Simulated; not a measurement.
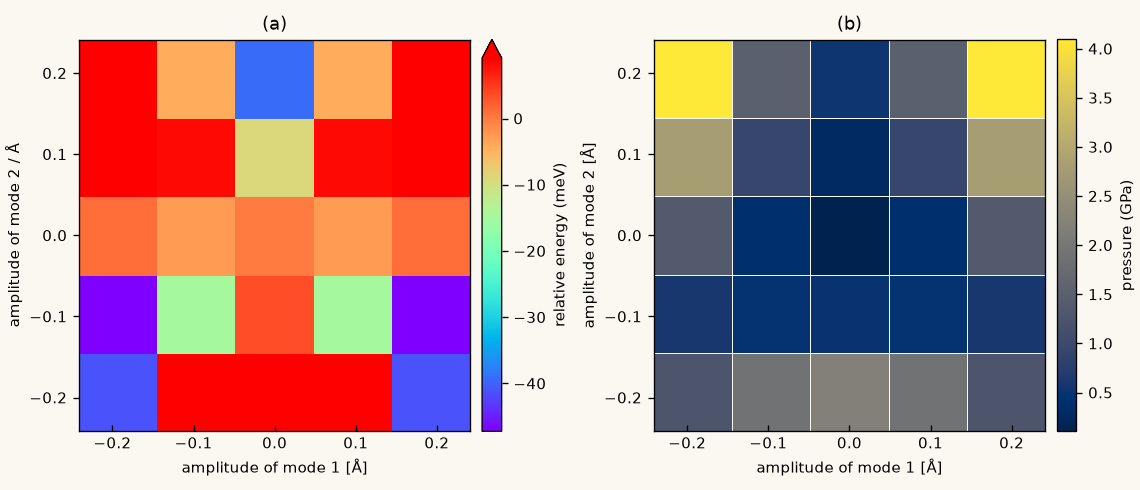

Pt (P6_3/mmc, No. 194; 2 atoms in the cell). 
- The energy is mapped over two normal modes frozen in (zone-centre modes of the 2-atom cell of this scan).
- First axis: amplitude of mode 1 (24i cm⁻¹), largest displacement. Second axis: amplitude of mode 2 (24i cm⁻¹), largest displacement.
- Nothing is relaxed (the cell and all other modes fixed).
- The scan uses a 5 × 5 grid; 15 points were computed and 10 follow by symmetry.
- Points are written as (first, second).
- Energies: meV per cell, counted from the relaxed high-symmetry cell.
- Method: DFT PBE, scalar-relativistic, plane waves, PAW. Settings: cutoff 420 eV, k-mesh 18×18×10 in the order of the run's cell vectors, gaussian smearing 0.15 eV, no spin polarisation.

Panel (a) is the energy; panel (b) is the computed pressure, in GPa.

The picture shows one coloured cell a grid point, one colour for all values above the top of the scale.

**How does the pressure vary over the map, and what is it at the lowest grid point?**

It runs from 0.11 GPa at (0.000 Å, 0.000 Å) to 4.09 GPa at (−0.193 Å, 0.193 Å). At the lowest grid point, (−0.193 Å, −0.097 Å), it is 0.60 GPa. That point lies on the edge of the scan.

```tsv
second ↓, first →	−0.193	−0.097	0.000	0.097	0.193
0.193	4.09	1.50	0.53	1.50	4.09
0.097	2.79	0.93	0.29	0.93	2.79
0.000	1.36	0.40	0.11	0.40	1.36
−0.097	0.60	0.48	0.51	0.48	0.60
−0.193	1.27	1.89	2.20	1.89	1.27
```

Timing: the run behind this (2 atoms in its input) took 6.1 min of wall time on one thread of Arm Neoverse V1. The command was `dft run input.yaml --threads 1 --pin off --max-ram 2048MiB --backend cpu --events-out ev --progress --plain --runs-dir out`. The host was shared, and the program was a development build.
